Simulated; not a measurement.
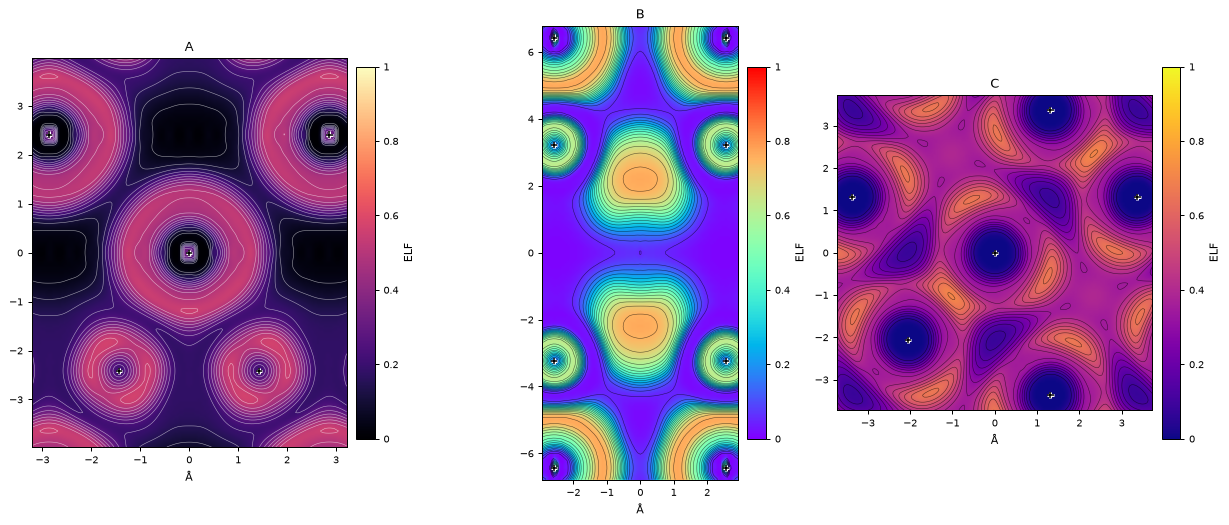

The ELF of 3 systems, each on a plane through atoms (crosses mark nuclei in the plane).

Computed with an electronic-structure code, DFT, PBE, plane waves, PAW.

System 1: TiSb$_{2}$, the (001) plane of the conventional cell. Space group I4/mcm; started from the measured structure prototype, which need not be the ambient phase; computed without spin polarisation.

```
CELL_PARAMETERS angstrom
6.74191 0.00000 0.00000
0.00000 6.74191 0.00000
0.00000 0.00000 5.77657
ATOMIC_POSITIONS crystal
Ti 0.00000 0.00000 0.25000
Ti 0.50000 0.50000 0.75000
Ti 0.00000 0.00000 0.75000
Ti 0.50000 0.50000 0.25000
Sb 0.15250 0.65250 0.00000
Sb 0.65250 0.15250 0.50000
Sb 0.34750 0.15250 0.00000
Sb 0.84750 0.65250 0.50000
Sb 0.84750 0.34750 0.00000
Sb 0.34750 0.84750 0.50000
Sb 0.15250 0.34750 0.50000
Sb 0.65250 0.84750 0.00000
```

System 2: TePd, the (110) plane of the conventional cell. Space group P6₃/mmc; started from the measured structure prototype, which need not be the ambient phase.

```yaml
crystal:
  lattice:
    - [4.18094, 0.00000, 0.00000]
    - [-2.09047, 3.62080, 0.00000]
    - [0.00000, 0.00000, 5.73581]
  atoms:
    - { symbol: Te, position: [0.33333, 0.66667, 0.25000] }
    - { symbol: Te, position: [0.66667, 0.33333, 0.75000] }
    - { symbol: Pd, position: [0.00000, 0.00000, 0.00000] }
    - { symbol: Pd, position: [0.00000, 0.00000, 0.50000] }
```

System 3: Na$_{2}$Te, the (010) plane of the conventional cell. Space group R-3m; started from the antifluorite prototype, which need not be the ambient phase; changed on purpose from its base cell (shear 111 strain +2.0%).

```
Te Na
1.0
     3.63908    0.00000   -3.63908
    -3.63908    3.63908    0.00000
     7.42736    7.42736    7.42736
Te Na
3 6
Direct
  0.00000 0.00000 0.00000
  0.66667 0.33333 0.33333
  0.33333 0.66667 0.66667
  0.00000 0.00000 0.24894
  0.66667 0.33333 0.58227
  0.33333 0.66667 0.91560
  0.66667 0.33333 0.08440
  0.33333 0.66667 0.41773
  0.00000 0.00000 0.75106
```

Match each panel to its system.

Panel A is system 2, TePd: the plane holds Te and Pd. Te–Pd (2.81 Å): the ELF is about 0.40 at the midpoint and 0.20 at its lowest between the atoms: no shared electron pair shows on this line. Panel B is system 3, Na$_{2}$Te: the plane holds Te and Na. Panel C is system 1, TiSb$_{2}$: the plane holds Sb. Sb–Sb (2.91 Å): the ELF peaks at about 0.70 between the atoms.

Wall times: PBE single point (3 atoms), 2.3 s on 4 threads of Arm Neoverse N1; PBE band structure (4 atoms), 13 s on 4 threads of Intel Xeon at 2.5 GHz (Skylake/Cascade Lake); PBE relaxation (6 atoms), 77 s on 4 threads of Intel Xeon at 2.5 GHz (Skylake/Cascade Lake). Launch command of the longest: `dft run input.yaml --threads 4 --pin off --max-ram 7372MiB --backend cpu --events-out ev --progress --plain --runs-dir out`. This isn't a like-for-like benchmark. The hosts were shared, so the times are rough. The program was a development build.
